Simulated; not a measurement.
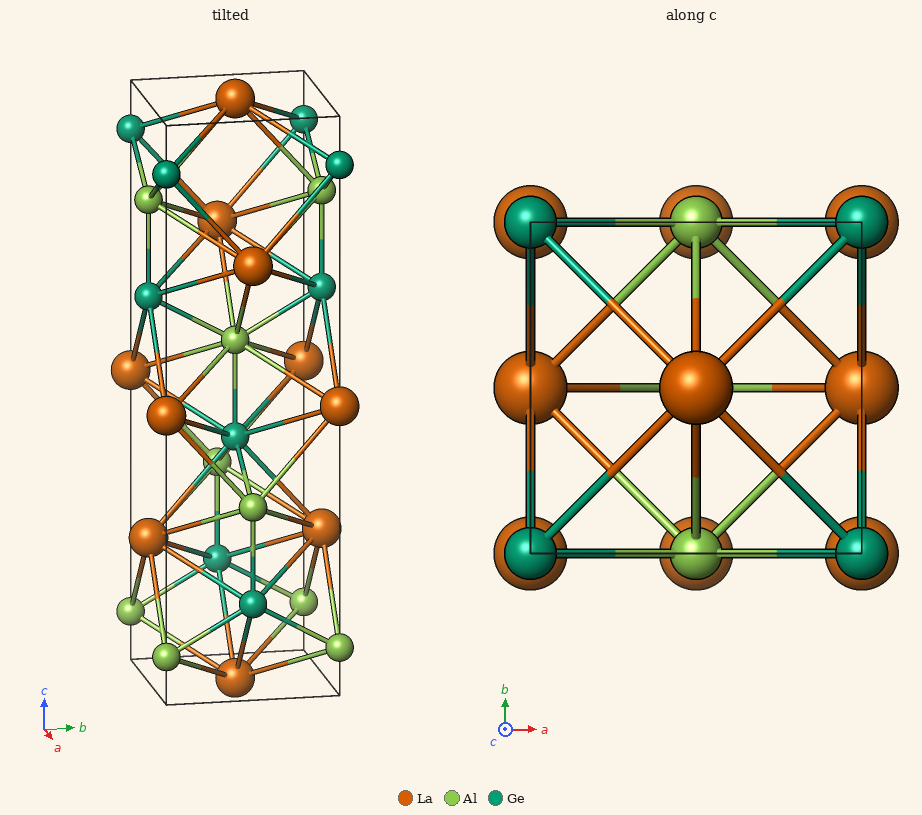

Structure drawing (ball-and-stick), viewed slightly off an axis and along the c axis. Thin lines show the conventional unit cell, with boundary atoms drawn in all their periodic places.

LaAlGe, space group I4_1md (No. 109), a = 4.374 Å, b = 4.374 Å, c = 14.852 Å, α = 90.00°, β = 90.00°, γ = 90.00°. It goes back to a structure as deposited in the Crystallography Open Database. Earlier steps of the study may have refined or changed the cell and positions. It was run through an electronic-structure code as a DFT input.

This one geometry was computed with an electronic-structure code (DFT, plane waves, PAW) at four levels of theory: LDA, PBE with spin-orbit coupling, r2SCAN and PBEsol.

Which level gives the highest pressure at this volume, and what does that say about its equilibrium volume?

Highest: PBE with spin-orbit coupling (0.0 GPa) and r2SCAN (-0.5 GPa), which points to the largest equilibrium volume. Lowest, with the smallest volume: LDA (-4.5 GPa). Levels within 0.5 GPa of each other can't be told apart.

How does the band gap change with the level of theory?

All levels give a metal.

Collect the results in a table.

| level | cutoff (eV) | k-mesh of the run's cell | gap (eV) | pressure (GPa) |
| --- | --- | --- | --- | --- |
| LDA | 420 | 10×10×10 | metal | -4.5 |
| PBE with spin-orbit coupling | 420 | 10×10×10 | metal | 0.0 |
| r2SCAN | 500 | 10×10×10 | metal | -0.5 |
| PBEsol | 420 | 10×10×10 | metal | -2.6 |

Gaps are taken on the k-mesh, the band path or extra points of each run.

Wall times with 6 atoms in the input: PBEsol single point, 14 s; LDA single point, 14 s; r2SCAN single point, 30 s; PBE single point with spin-orbit coupling, 1.8 min. They ran on 4 threads of AMD EPYC 7R43 (Zen 3). Launch command: `dft run input.yaml --threads 4 --pin off --max-ram 8192MiB --backend cpu --events-out ev --progress --plain --runs-dir out`. Each time covers all that its run computed. The hosts were shared, and the program was a development build.
